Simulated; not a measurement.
BaAu$_{5}$

```xyz
6
Lattice="5.6900 0.0000 0.0000 -2.8450 4.9277 0.0000 0.0000 0.0000 4.5420" Properties=species:S:1:pos:R:3 pbc="T T T"
Ba    0.0000    0.0000    0.0000
Au    0.0000    3.2851    0.0000
Au    2.8450    1.6425    0.0000
Au    2.8450    0.0000    2.2710
Au    1.4225    2.4638    2.2710
Au   -1.4225    2.4638    2.2710
```

Space group P6/mmm; computed pressure about 7 GPa in this cell; computed without spin polarisation.

All numbers below come from DFT PBE, scalar-relativistic, plane waves, PAW.

**What will maps of the valence pseudo-density and electron localisation function show?**

Au–Au (2.80 Å): ρ is about 0.34 e/Å³ halfway; the ELF is about 0.25 at the midpoint: no shared electron pair shows on this line.
Ba–Au (3.29 Å): the density is about 0.14 e/Å³ at the midpoint; the ELF is about 0.10 at the midpoint: no localised pair shows between them.

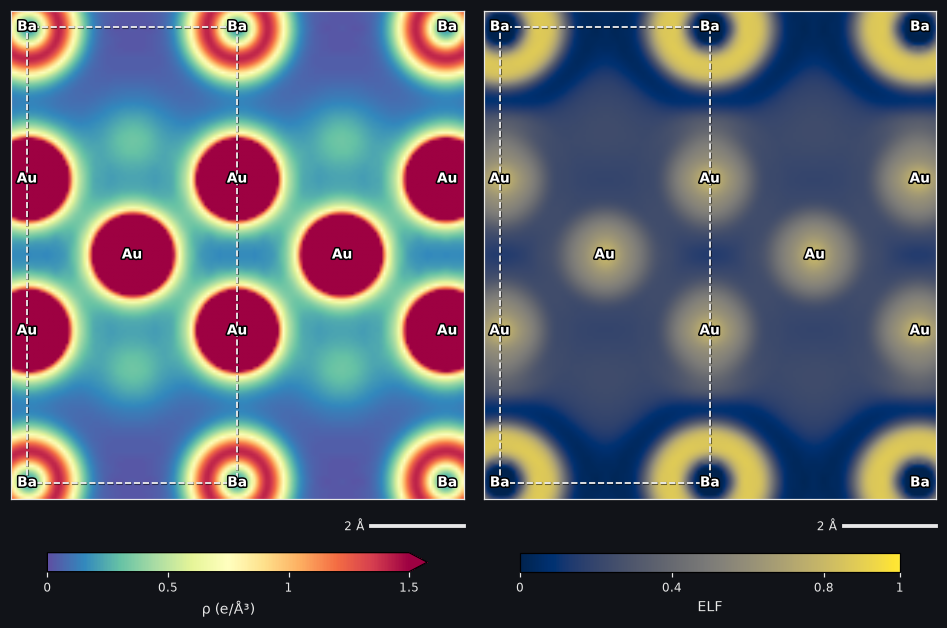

Computed valence pseudo-density and electron localisation function on the (110) plane of the conventional cell, in this order. 

In a PAW calculation such maps are meaningful between the atoms, not at the nuclei.

The PBE single point behind this (6 atoms in its input) took 30 s of wall time on one thread of Intel Xeon Platinum 8375C (Ice Lake). Launch command: `dft run input.yaml --threads 1 --pin off --max-ram 2560MiB --backend cpu --events-out ev --progress --plain --runs-dir out`. The host was shared, so the time is rough. The program was a development build.
